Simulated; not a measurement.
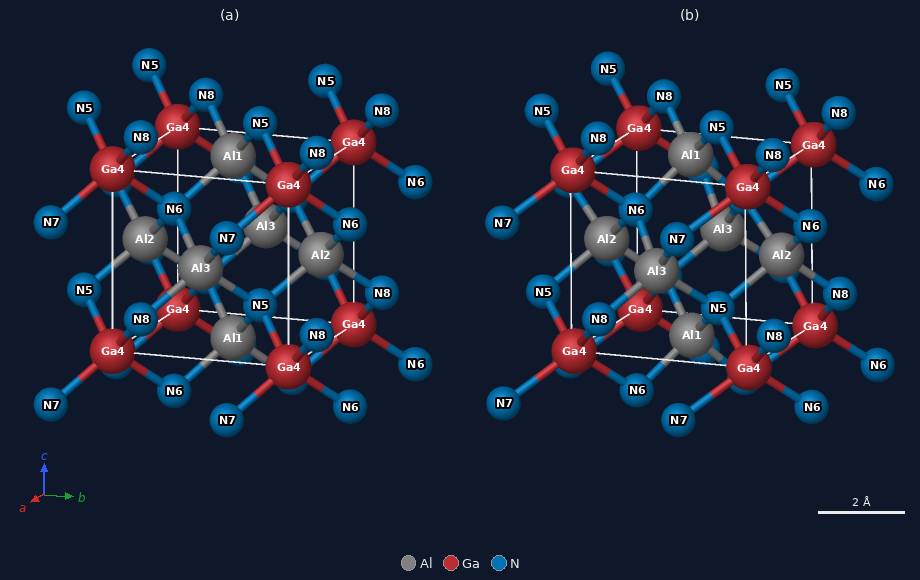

Left: solid Al₃GaN₄ (set up in P-43m). Right: the same structure after one change, at the same scale. A ball-and-stick model of the cell of the calculation, seen slightly off an axis.

Computed with DFT PBE, scalar-relativistic, plane waves, PAW. (plane-wave cutoff 420 eV; k-point mesh 6 × 6 × 6; occupations gaussian; smearing width 0.02 eV; no spin polarisation)

### What was changed?

The cell is strained by +0.6 % along [2 −1 1], −0.4 % along [2 2 −3], −1.5 % roughly along [0 1 1] (volume −1.3 %) and atoms are displaced by up to 0.17 Å (root mean square over those that move 0.10 Å) relative to the cell: Al1 0.08 Å along [−2 −1 2], Ga4 0.07 Å roughly along [1 3 0], N7 0.17 Å along −b. No relaxation follows.

### How do the computed properties respond?

Near-neighbour distances before and after: Ga–N 1.950 → 1.944 to 2.085 Å, Al–N 1.892 → 1.763 to 1.983 Å. The space group (tolerance 0.01 Å) goes from P-43m (No. 215) to P1 (No. 1). It costs 119 meV per atom. The pressure goes from 5.0 to 10.0 GPa. The principal stresses (compression positive) are 12.6 GPa along [3 2 3], 11.7 GPa along [2 2 −3], 5.9 GPa roughly along [1 −1 0]. The largest force is 3.2 eV/Å, on N7, along +b. The forces mostly point back along the displacements (cosine −0.91). The gap on the k-mesh goes from 3.46 to 2.67 eV.

Run times: of two timed runs behind this (PBE single point; inputs of 8 atoms), the shorter took 5.6 s of wall time and the longer 18 s, on 2 threads of Intel Xeon at 2.5 GHz (Skylake/Cascade Lake). Launch command: `dft run input.yaml --threads 2 --pin off --max-ram 5120MiB --backend cpu --events-out ev --progress --plain --runs-dir out`. The hosts were shared, so the times are rough. The program was a development build.
